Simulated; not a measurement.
# Single-point calculation of CaMg$_{2}$Bi$_{2}$

- system: CaMg$_{2}$Bi$_{2}$ (5 atoms in the cell)
- method: DFT, PBE, plane waves, PAW, no spin polarisation

The structure derives from an entry of the Crystallography Open Database.

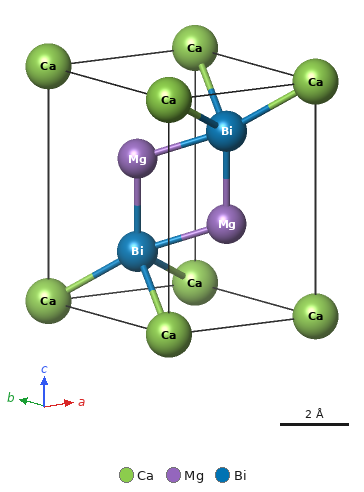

*The input geometry (ball-and-stick view of the cell of the calculation, seen at an oblique angle).*

## Input file
```yaml
crystal:
  lattice:
    - [4.609221343, 0.0, 0.0]
    - [-2.3046106715, 3.9917027747, 0.0]
    - [0.0, 0.0, 7.3476327646]
  atoms:
    - { symbol: Ca, position: [0.0, 0.0, 0.0] }
    - { symbol: Mg, position: [0.3333333333, 0.6666666667, 0.6285756679] }
    - { symbol: Mg, position: [0.6666666667, 0.3333333333, 0.3714243321] }
    - { symbol: Bi, position: [0.3333333333, 0.6666666667, 0.2332839284] }
    - { symbol: Bi, position: [0.6666666667, 0.3333333333, 0.7667160716] }
basis:
  ecutwfc: 420
kpoints:
  mp_grid: { grid: [9, 9, 6] }
hamiltonian:
  xc: pbe
scf:
  occupations: { method: gaussian, width: 0.02 }
  lower_state_search: standard
output:
  forces: true
  eigenvalues: true
  stress: true
```

Run on 1 thread of Arm Neoverse V2, 112 GiB of memory available, shared host.

Launch command:
```bash
dft run input.yaml --threads 1 --pin off --max-ram 2560MiB --backend cpu --events-out ev --progress --plain --runs-dir out
```

## What the program printed
```
Engine: dft, aarch64-unknown-linux-gnu
Pseudopotentials: kind: paw
Pseudopotential: Ca, paw, valence charge 10, recommended cutoff 420 eV (normal), Ca.paw
Pseudopotential: Mg, paw, valence charge 10, recommended cutoff 420 eV (normal), Mg.paw
Pseudopotential: Bi, paw, valence charge 15, recommended cutoff 420 eV (normal), Bi.paw
Functional definition: PBE
  parameter kappa = 0.804
  parameter beta = 0.06672455060314922
  exchange = pbe_x(kappa = kappa, mu = beta*pi^2/3)
  correlation = pbe_c(beta = beta)
Crystal: 5 atoms, lattice volume = 135.186 Å³
Basis set: ecut = 420 eV, 2671 PW (Γ), exchange–correlation on 64×64×100 points (8 copies of the dense FFT grid, shifted against one another)
Bands: 36, of which v1, the nominal top of the filled ones, is band 30 counted from 1 (29 counted from 0)
Symmetry: 12 space group operations
Space group: P-3m1 (ITA 164), of the structure as read, at distance tolerance 5.1e-5 Å
k-points: 62 of 486
Non-local potential: Ca, projectors of the file, l = 0: 3, l = 1: 2, l = 2: 2
Non-local potential: Mg, projectors of the file, l = 0: 3, l = 1: 2, l = 2: 1
Non-local potential: Bi, projectors of the file, l = 0: 2, l = 1: 2, l = 2: 2, l = 3: 2
PAW form: soft (Blöchl's): semilocal exchange-correlation on the pseudo side does not see the compensation charge
PAW one-centre angular grid: Ca, 110 points (default); XC on 64 Gauss nodes
PAW one-centre angular grid: Mg, 110 points (default); XC on 64 Gauss nodes
PAW one-centre angular grid: Bi, 590 points (default); XC on 64 Gauss nodes
Initial density: superposition of atomic densities (neutral atoms: chi_scale 0, normalization atom), corrected by the library's trained network
Initial wavefunctions: pseudopotential atomic-orbital guess
Functional: x = pbe(κ = 0.804, μ = 0.2195149727645171), c = pbe(β = 0.06672455060314922)
SCF iter   1: F=—  HF=-30460.047948 eV  |F-HF|=—  |Δ(HF+E_count)|=         —  Δρ=1.84e-3  dr2=8.49e-3  ethr=1.77e-3  ⟨swp⟩=9.8  Hψ=11872  notcnv=0  defer=1
preconditioner: auto → Resta (q_TF=auto, 2.383 Å⁻¹)  ε∞=4.2  [insulator: Δε(μ)=0.600 eV  Ē_g=7.141 eV  σ=0.020 eV  W_gap=1.00  n_scr=34 (ndim 8)  ℏωp=12.8 eV  f_vac=0.019  D(μ)=0.00/eV (n_scr^D=0)  ε∞_Penn≈4.2]
SCF iter   2: F=—  HF=-30460.047667 eV  |F-HF|=—  |Δ(HF+E_count)|=   2.81e-4  Δρ=1.18e-3  dr2=3.45e-3  ethr=1.41e-5  ⟨swp⟩=2.4  Hψ=3455  notcnv=0  defer=86
SCF iter   3: F=—  HF=-30460.047481 eV  |F-HF|=—  |Δ(HF+E_count)|=   1.87e-4  Δρ=2.99e-4  dr2=3.48e-4  ethr=5.75e-6  ⟨swp⟩=2.0  Hψ=2890  notcnv=0  defer=35
automatic band count: iteration 3 solves 35 bands in place of 36: the levels show a gap, and the empty bands left out lie too high to hold charge; the band table lists the bands solved (type scf.n_extra_bands for more)
SCF iter   4: F=—  HF=-30460.047457 eV  |F-HF|=—  |Δ(HF+E_count)|=   2.31e-5  Δρ=1.28e-4  dr2=3.41e-5  ethr=5.80e-7  ⟨swp⟩=2.5  Hψ=3066  notcnv=0  defer=35
SCF iter   5: F=—  HF=-30460.047376 eV  |F-HF|=—  |Δ(HF+E_count)|=   8.12e-5  Δρ=3.41e-5  dr2=2.81e-6  ethr=5.68e-8  ⟨swp⟩=2.7  Hψ=3835  notcnv=0  defer=35
SCF iter   6: F=—  HF=-30460.047377 eV  |F-HF|=—  |Δ(HF+E_count)|=   5.30e-7  Δρ=1.07e-5  dr2=2.19e-7  ethr=4.68e-9  ⟨swp⟩=2.0  Hψ=3989  notcnv=0  defer=35
SCF iter   7: F=-30460.047377 eV  HF=-30460.047377 eV  |F-HF|=1.91e-8  |Δ(HF+E_count)|=   1.98e-7  Δρ=4.07e-6  dr2=3.46e-8  ethr=1.67e-10  ⟨swp⟩=8.7  Hψ=9317  notcnv=0
SCF 1 converged in 7 iterations: F = -30460.047377 eV  dr2 = 3.46e-8
  greatest PAW one-centre occupation: 1.000 electrons in one spin orbital (limit 2), on the Mg atom at site 2 (counted from 0), in its partial waves of l = 0
```

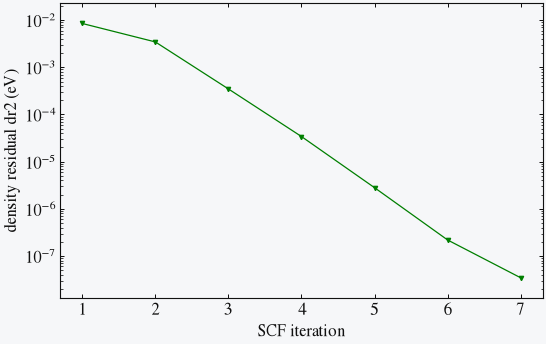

*Convergence of the self-consistent field: density residual dr2 against the SCF iteration.*

The residual falls at every step.

```
SCF converged after 7 iterations
Free energy (F): -30460.047377 eV
Harris-Foulkes:  -30460.047377 eV  (|F-HF|=1.91e-8)
Internal energy: -30460.047377 eV  (E = F + TS)
E sigma→0 (E₀):  -30460.047377 eV
Fermi energy:    9.220177 eV
--- Per-component energies (eV) ---
  E_band       = -1022.862126
  E_kinetic    = 1043.770349
  E_local      = -7120.025486  (includes V_loc(G=0)·N_el)
  E_nonlocal   = 1368.580987
  E_hartree    = 2457.649843
  E_xc         = -499.415395
  E_vxc        = -537.468924  (∫ρ·V_xc dr)
  E_paw        = -22770.702901  (= ΣΔE_a)
  E_vpaw       = -693.026784  (= ΣTr[D̂ρ^β])
  E_aug_tail   = -0.000895  (compensation charges beyond the density's cutoff)
  E_ewald      = -4939.903880
  E_smearing   = -0.000000  (= −TS)
  E_closure    = -0.000000  (closes the sum)
  Σ components = -30460.047377   (vs F -30460.047377, Δ=0.00e0)
--- Forces (eV/Å), atoms counted from 1 ---
  atom   1  Ca     0.00000000     0.00000000     0.00000000
  atom   2  Mg     0.00000000     0.00000000    -0.00389832
  atom   3  Mg     0.00000000    -0.00000000     0.00389832
  atom   4  Bi     0.00000000     0.00000000     0.00169816
  atom   5  Bi     0.00000000    -0.00000000    -0.00169816
  max |Σ_I F_I| component: 4.34e-19 eV/Å
--- Stress (GPa, compression-positive) ---
        5.827050       0.000000       0.000000
        0.000000       5.827050       0.000000
        0.000000       0.000000       5.797047
  P = ⅓ Tr σ = 5.8170 GPa (58.170 kbar)
--- Band table (eV; the first three rows and the last of 62) ---
  k-point 0: bands = ["-67.4396", "-67.4385", "-34.1973", "-34.1973", "-34.1933", "-34.1919", "-34.1919", "-34.1880", "-32.4723", "-13.6265", "-13.6265", "-13.5561", "-13.3045", "-13.3045", "-13.2806", "-13.2591", "-13.2591", "-13.2558", "-13.2508", "-13.2508", "-13.1772", "-13.1772", "-2.6666", "-1.7521", "4.1301", "7.4181", "7.4181", "8.7623", "8.7623", "8.9079", "9.8365", "9.9687", "11.0393", "11.1947", "11.1947"]
  k-point 1: bands = ["-67.4396", "-67.4385", "-34.1973", "-34.1973", "-34.1933", "-34.1919", "-34.1919", "-34.1880", "-32.4723", "-13.6266", "-13.6266", "-13.5561", "-13.3038", "-13.3038", "-13.2805", "-13.2591", "-13.2591", "-13.2560", "-13.2507", "-13.2507", "-13.1777", "-13.1777", "-2.6173", "-1.8296", "4.3286", "7.4697", "7.4697", "8.0480", "8.6440", "8.6440", "9.9424", "10.5089", "11.1559", "11.1559", "11.3317"]
  k-point 2: bands = ["-67.4396", "-67.4385", "-34.1973", "-34.1973", "-34.1933", "-34.1919", "-34.1919", "-34.1880", "-32.4723", "-13.6270", "-13.6270", "-13.5559", "-13.3025", "-13.3025", "-13.2802", "-13.2591", "-13.2591", "-13.2564", "-13.2506", "-13.2506", "-13.1788", "-13.1788", "-2.4770", "-2.0244", "4.8728", "6.9129", "7.6062", "7.6062", "8.3887", "8.3887", "10.0477", "10.6905", "11.0611", "11.0611", "12.2547"]
  k-point 61: bands = ["-67.4390", "-67.4390", "-34.1983", "-34.1969", "-34.1969", "-34.1912", "-34.1885", "-34.1885", "-32.4711", "-13.6169", "-13.5929", "-13.5929", "-13.3002", "-13.2753", "-13.2753", "-13.2694", "-13.2694", "-13.2559", "-13.2506", "-13.2189", "-13.2189", "-13.2010", "-1.6697", "-1.6697", "4.6377", "4.6377", "5.7292", "5.7715", "7.5068", "7.5068", "10.5772", "10.5772", "11.6490", "11.9148", "12.5623"]
```

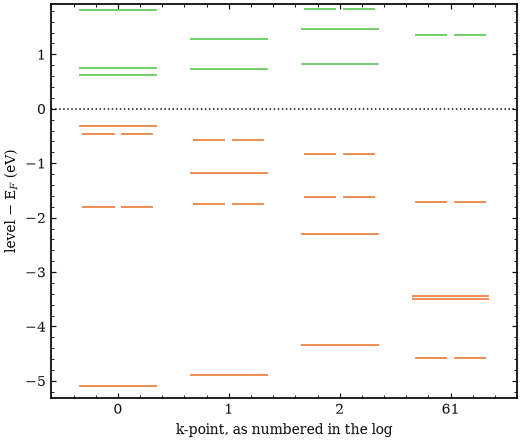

*Kohn–Sham levels near the Fermi level (dotted) at the few k-points that the log prints; levels within 0.02 eV of each other stand side by side.*

Among these points the highest filled and lowest empty levels are 0.93 eV apart; the gap on the full mesh, 0.63 eV, has an edge at a point that isn't printed.

## Summary

```json
{"quantity": "outcome", "value": "converged"}
{"quantity": "space group (tolerance 0.01 Å)", "value": "P-3m1 (164)"}
{"quantity": "electrons treated", "value": "60"}
{"quantity": "free energy", "value": "−30460.0474 eV"}
{"quantity": "Fermi energy", "value": "9.220 eV"}
{"quantity": "gap on the k-point mesh", "value": "0.63 eV"}
{"quantity": "pressure", "value": "5.82 GPa"}
{"quantity": "largest force (length of the vector)", "value": "0.004 eV/Å"}
{"quantity": "wall time", "value": "17 s"}
{"quantity": "peak memory", "value": "0.5 GiB"}
```

## Remarks

Settings chosen away from the usual ones: scf.lower_state_search set to standard. Spin–orbit coupling is left out, which matters for Bi. The cell is under a pressure of 5.8 GPa at this level, so it is not at its equilibrium volume.
